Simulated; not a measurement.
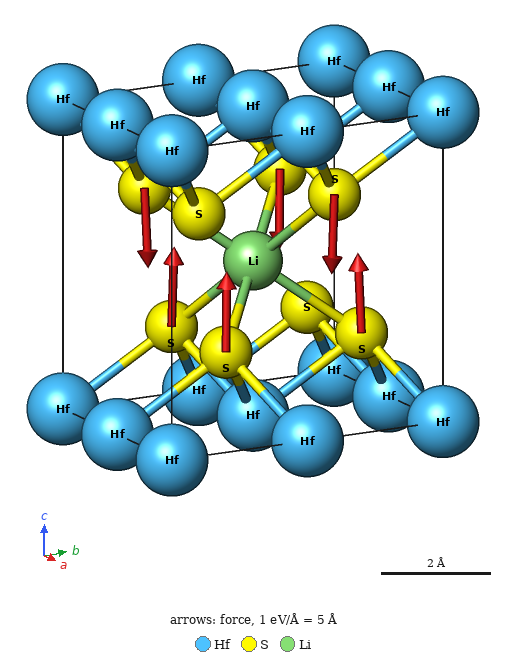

Starting geometry of crystalline LiHf₄S₈ (set up in P-3m1) (coarse preliminary run) with the computed forces as red arrows. The picture is a ball-and-stick view of the cell of the calculation, seen slightly off an axis.

Case: 1 Li put on empty site 1 of 4 host cells, relaxed.

The calculation used DFT PBE+D3(BJ), scalar-relativistic, plane waves, PAW.

The input:
```yaml
crystal:
  lattice:
    - [7.2199711261, 0.0, 0.0]
    - [-3.609985563, 6.2526784098, 0.0]
    - [0.0, 0.0, 5.7617705908]
  atoms:
    - { symbol: Hf, position: [0.0, 0.5, 0.0] }
    - { symbol: Hf, position: [0.0, 0.0, 0.0] }
    - { symbol: Hf, position: [0.5, 0.5, 0.0] }
    - { symbol: Hf, position: [0.5, 0.0, 0.0] }
    - { symbol: S, position: [0.3333333333, 0.1666666667, 0.7476785489] }
    - { symbol: S, position: [0.3333333333, 0.6666666667, 0.7476785489] }
    - { symbol: S, position: [0.8333333333, 0.1666666667, 0.7476785489] }
    - { symbol: S, position: [0.8333333333, 0.6666666667, 0.7476785489] }
    - { symbol: S, position: [0.1666666667, 0.3333333333, 0.2523214511] }
    - { symbol: S, position: [0.1666666667, 0.8333333333, 0.2523214511] }
    - { symbol: S, position: [0.6666666667, 0.3333333333, 0.2523214511] }
    - { symbol: S, position: [0.6666666667, 0.8333333333, 0.2523214511] }
    - { symbol: Li, position: [0.5, 0.5, 0.5] }
basis:
  ecutwfc: 420
kpoints:
  mp_grid: { grid: [3, 3, 4] }
hamiltonian:
  xc: pbe
  dispersion: d3bj
scf:
  occupations: { method: gaussian, width: 0.1 }
output:
  forces: true
  stress: true
  eigenvalues: true
relax:
  adjacent_minimum: "off"
  f_tol: 0.0325
  max_steps: 70
  cell: { stress_tol: 0.24 }
```

Command:
```bash
dft run input.yaml --threads 2 --pin off --max-ram 5120MiB --backend cpu --events-out ev --progress --plain --runs-dir out
```

### Is this structure relaxed? If not, where do the atoms go?

It isn't relaxed: the largest force vector, on S atoms, is 0.30 eV/Å. Measured relative to the changing cell, the final displacements run against the starting forces (cosine between the two patterns −0.50). The largest moves relative to the cell, 0.046 Å, are those of S7 and S10. S10 goes along −c. Hf and Li stay in place. The volume changes by +2.1 %, with a = b 7.220 → 7.133 Å (−1.2 %), c 5.762 → 6.027 Å (+4.6 %). Some distances before and after: Hf3–Li13 2.881 → 3.014 Å, S11–Li13 2.526 → 2.551 Å, Hf1–S11 2.541 → 2.552 Å, Hf1–S10 2.541 → 2.533 Å. Bond angles that change, for instance: Hf3–S8–Li13 69.3° → 72.4°, S5–Li13–S9 88.8° → 91.4°, S5–Li13–S6 91.2° → 88.6°. The space group stays P-3m1 (No. 164). Over 3 accepted moves (4 points after the start) the energy falls by 11.3 meV per atom. The largest force component goes from 0.3 to 0.0043 eV/Å. The pressure goes from 0.64 to −0.02 GPa. At 1 point the geometry stayed and the basis and grid were re-selected for the new cell (energy shift of 0.1 meV per atom at most each time). Cost: 61 s on 2 threads of Arm Neoverse V1 (shared host), peak memory 0.73 GiB.
